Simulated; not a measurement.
# MoS$_{2}$: 6 runs along one coordinate

System: MoS$_{2}$ (P-1, 6 atoms in the cell).
Method: DFT, PBE, all-electron PAW with datasets made for the crystal, scalar-relativistic, no spin polarisation.

The 6 runs differ only in the geometry, by a strain of the cell at fixed fractional positions. Against run 4, the strain is εxx = −0.01 η, εxy = η, εxz = η, εyy = −0.01 η, εyz = η and εzz = −0.01 η. The structure derives from an entry of the Crystallography Open Database.

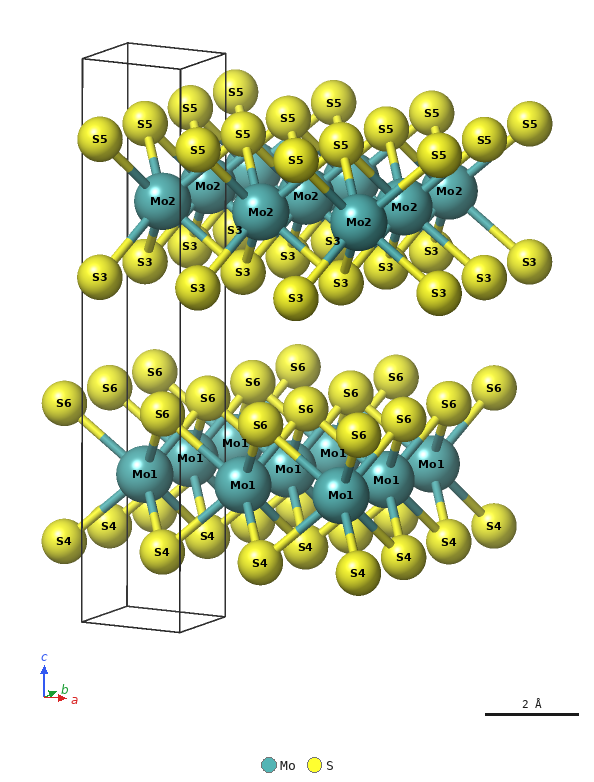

Figure 1. The structure of run 4 (ball-and-stick view of the cell of the calculation, repeated 3 × 3 × 1, seen slightly off an axis; bonded neighbours outside the cell are drawn too; atoms are numbered from 1 in the order of the input).

**Input of run 4**
```yaml
crystal:
  lattice:
    - [3.1610016016, 0.015805008, 0.015805008]
    - [-1.5668132624, 2.7296051844, 0.0057850344]
    - [0.061475, 0.061475, 12.295]
  atoms:
    - { symbol: Mo, position: [0.3333333333, 0.6666666667, 0.25] }
    - { symbol: Mo, position: [0.6666666667, 0.3333333333, 0.75] }
    - { symbol: S, position: [0.3333333333, 0.6666666667, 0.6275] }
    - { symbol: S, position: [0.6666666667, 0.3333333333, 0.1275] }
    - { symbol: S, position: [0.3333333333, 0.6666666667, 0.8725] }
    - { symbol: S, position: [0.6666666667, 0.3333333333, 0.3725] }
kpoints:
  mp_grid: { grid: [10, 10, 3] }
scf:
  occupations: { method: fermi_dirac, width: 0.03 }
hamiltonian:
  xc: pbe
  pseudopotentials: { kind: all_electron, datasets: crystal }
output:
  forces: true
  stress: true
  eigenvalues: true
  efg: { contact_densities: true }
```

Command:
```bash
dft run input.yaml --threads 2 --pin off --max-ram 6144MiB --backend cpu --events-out ev --progress --plain --runs-dir out
```

Run 2 differs from it as follows:
```diff
-    - [3.1610016016, 0.015805008, 0.015805008]
-    - [-1.5668132624, 2.7296051844, 0.0057850344]
-    - [0.061475, 0.061475, 12.295]
+    - [3.1610016016, -0.031610016, -0.031610016]
+    - [-1.6078758777, 2.7533126964, -0.0115700689]
+    - [-0.12295, -0.12295, 12.295]
```

**Results, with one run withheld**

| run | strain parameter η (%) | free energy per atom, from the lowest run given (meV) | pressure (GPa) |
| --- | --- | --- | --- |
| 1 | −1.9901 | 18.85 | 9.41 |
| 2 | −1.4926 | ? | ? |
| 3 | −0.9951 | 0.04 | 8.96 |
| 4 | 0.0000 | 0.00 | 8.96 |
| 5 | 0.4975 | 6.69 | 9.12 |
| 6 | 0.9951 | 17.69 | 9.39 |

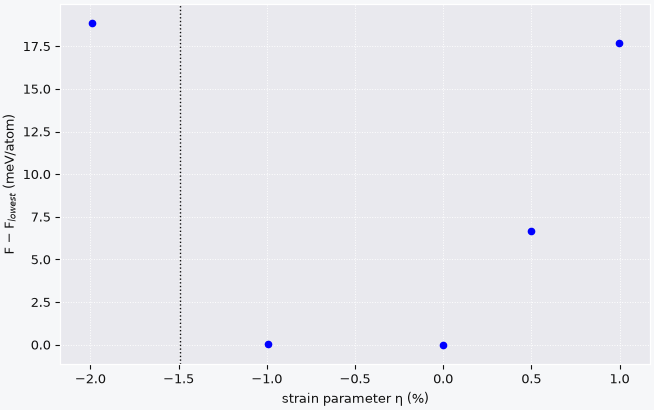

Figure 2. Free energy per atom of the runs given; the dotted line marks run 2.

Estimate the energy of run 2 from the others.

A cubic polynomial in the coordinate, fitted to the 5 runs given, misses them by under 0.01 meV per atom. With x = η + 0.2985, it reads F = −1.8979 + 3.6494 x + 9.1111 x² − 0.17553 x³ (meV per atom). At run 2 it gives 7.03 meV per atom, and the run itself gives 7.03. The fit has its minimum at η = −0.4976 %.

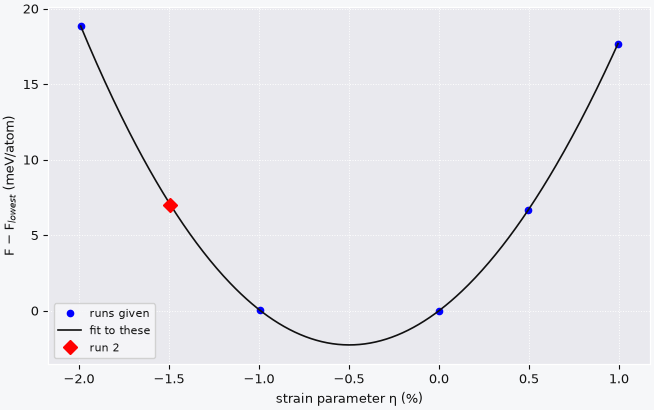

Figure 3. The fit and the withheld run.

**Output, shortened to warnings, some set-up lines, iterations and results (run 2)**
```
Basis set: ecut = 300 eV, 1271 PW (Γ), exchange–correlation on 36×40×144 points (8 copies of the dense FFT grid, shifted against one another)
Symmetry: 2 space group operations
k-points: 152 of 300
Initial density: superposition of atomic densities (neutral atoms: chi_scale 0, normalization atom)
[...]
SCF iter   1: F=—  HF=-263814.334613 eV  |F-HF|=—  |Δ(HF+E_count)|=         —  Δρ=9.43e-2  dr2=1.39e1  ethr=2.63e-2  ⟨swp⟩=2.3  Hψ=29494  notcnv=0
SCF iter   2: F=—  HF=-263811.640191 eV  |F-HF|=—  |Δ(HF+E_count)|=    2.69e0  Δρ=2.69e-2  dr2=1.31e0  ethr=2.48e-3  ⟨swp⟩=2.9  Hψ=24431  notcnv=0  defer=28
SCF iter   3: F=—  HF=-263811.466494 eV  |F-HF|=—  |Δ(HF+E_count)|=   1.74e-1  Δρ=1.50e-2  dr2=2.76e-1  ethr=2.48e-3  ⟨swp⟩=3.2  Hψ=11636  notcnv=0  defer=23
SCF iter   4: F=—  HF=-263811.435589 eV  |F-HF|=—  |Δ(HF+E_count)|=   3.09e-2  Δρ=4.09e-3  dr2=2.32e-2  ethr=5.31e-4  ⟨swp⟩=4.1  Hψ=17201  notcnv=0  defer=61
SCF iter   5: F=—  HF=-263811.438411 eV  |F-HF|=—  |Δ(HF+E_count)|=   2.82e-3  Δρ=1.34e-3  dr2=2.52e-3  ethr=4.46e-5  ⟨swp⟩=3.6  Hψ=11777  notcnv=0  defer=88
SCF iter   6: F=—  HF=-263811.438640 eV  |F-HF|=—  |Δ(HF+E_count)|=   2.29e-4  Δρ=3.43e-4  dr2=2.10e-4  ethr=4.85e-6  ⟨swp⟩=3.5  Hψ=10861  notcnv=0  defer=52
SCF iter   7: F=—  HF=-263811.438854 eV  |F-HF|=—  |Δ(HF+E_count)|=   2.13e-4  Δρ=1.59e-4  dr2=1.31e-4  ethr=4.04e-7  ⟨swp⟩=3.4  Hψ=14112  notcnv=0  defer=49
SCF iter   8: F=—  HF=-263811.438894 eV  |F-HF|=—  |Δ(HF+E_count)|=   4.04e-5  Δρ=1.30e-4  dr2=1.43e-4  ethr=2.52e-7  ⟨swp⟩=3.2  Hψ=10563  notcnv=0  defer=32
SCF iter   9: F=—  HF=-263811.438883 eV  |F-HF|=—  |Δ(HF+E_count)|=   1.09e-5  Δρ=4.65e-5  dr2=1.44e-5  ethr=2.52e-7  ⟨swp⟩=2.2  Hψ=9663  notcnv=0  defer=24
SCF iter  10: F=—  HF=-263811.438883 eV  |F-HF|=—  |Δ(HF+E_count)|=   3.77e-7  Δρ=8.77e-6  dr2=1.90e-7  ethr=2.76e-8  ⟨swp⟩=3.1  Hψ=10136  notcnv=0  defer=18
SCF iter  11: F=-263811.438883 eV  HF=-263811.438883 eV  |F-HF|=1.16e-8  |Δ(HF+E_count)|=   2.49e-7  Δρ=2.28e-6  dr2=6.04e-9  ethr=3.65e-10  ⟨swp⟩=3.2  Hψ=11721  notcnv=0  …
SCF 1 converged in 11 iterations: F = -263811.438887 eV  dr2 = 6.04e-9
  Residual-converged pass: ⟨swp⟩=3.0  Hψ=11657  notcnv=0  max |occ|·‖R‖ = 6.5e-6 eV (tolerance 6.7e-6 eV)  dr2=6.13e-9  dr2_onsite=8.29e-10  max |Δocc| = 1.7e-11
SCF converged after 11 iterations
Free energy (F): -263811.438887 eV
Harris-Foulkes:  -263811.438887 eV  (|F-HF|=1.16e-8)
Internal energy: -263811.438887 eV  (E = F + TS)
E sigma→0 (E₀):  -263811.438887 eV
Entropy (-TS):   -0.000000 eV (-0.000 meV/atom)
Past the cutoff: the bands carry plane waves up to 1.75 times it, of which those up to 1.5 times it add -0.000225 eV an atom, each by itself; the spheres take 0.000130 eV an atom off the energy for waves past 1.75 times it
By the cutoff:   a pressure is off by up to 0.005 GPa (1.2 times the spheres' own share and the shells' term, over an atom's volume, and 0.004 GPa: a bound that held against runs at twice the plane waves)
Past the cutoffs: a stress includes 0.0009 GPa for waves and charges beyond them, in addition to the slope of what the spheres take
In the spheres:  the bands' charges fall short by 1.2e-7 e at most (sound up to 1e-3)
Fermi energy:    12.886612 eV
--- Per-component energies (eV) ---
  E_band       = -242.331310
  E_kinetic    = 977.184184
  E_local      = -3553.045192  (includes V_loc(G=0)·N_el)
  E_nonlocal   = 222.590033
  E_hartree    = 1671.588559
  E_xc         = -496.431414
  E_vxc        = -642.540942  (∫ρ·V_xc dr)
  E_paw        = -265006.671616  (= ΣΔE_a)
  E_vpaw       = -6149.547484  (= ΣTr[D̂ρ^β])
  E_ewald      = -3186.503893
  E_smearing   = -0.000000  (= −TS)
  E_closure    = 5559.850452  (closes the sum)
  Σ components = -263811.438887   (vs F -263811.438887, Δ=0.00e0)
  The terms above E_closure are by the made datasets' own strengths, without shells solved beside the bands.
--- Forces (eV/Å), atoms counted from 1 ---
  atom   1  Mo     0.21611470     0.00700148     0.03393512
  atom   2  Mo    -0.21611470    -0.00700148    -0.03393512
  atom   3  S     -0.22624181    -0.33302402    -1.22440803
  atom   4  S     -0.44710187    -0.34006171    -1.25927010
  atom   5  S      0.44710187     0.34006171     1.25927010
  atom   6  S      0.22624181     0.33302402     1.22440803
  max |Σ_I F_I| component: 2.22e-16 eV/Å
--- Stress (GPa, compression-positive) ---
        6.904348       1.844266       3.139282
        1.844266       6.934303       3.137659
        3.139282       3.137659      13.540705
  P = ⅓ Tr σ = 9.1265 GPa (91.265 kbar)
--- PAW observables at the nuclei: V_zz in 10²¹ V/m², potentials from the cell's mean, atoms counted from 1 ---
  atom   1  Mo V_zz =    -9.521075   η = 0.1823   by run symmetry: allowed
            electrostatic potential = -6351.477380 V   contact ρ = 595310.836168 e/Å³
[...]
```

The program warns: the field gradients leave out spin–orbit coupling.

Run times: 6 timed runs behind this (inputs of 6 atoms) took 57 to 72 s of wall time each (median 64 s), on 2 threads of Arm Neoverse V1 or Arm Neoverse V2. The hosts were shared with other jobs. The program was a development build.
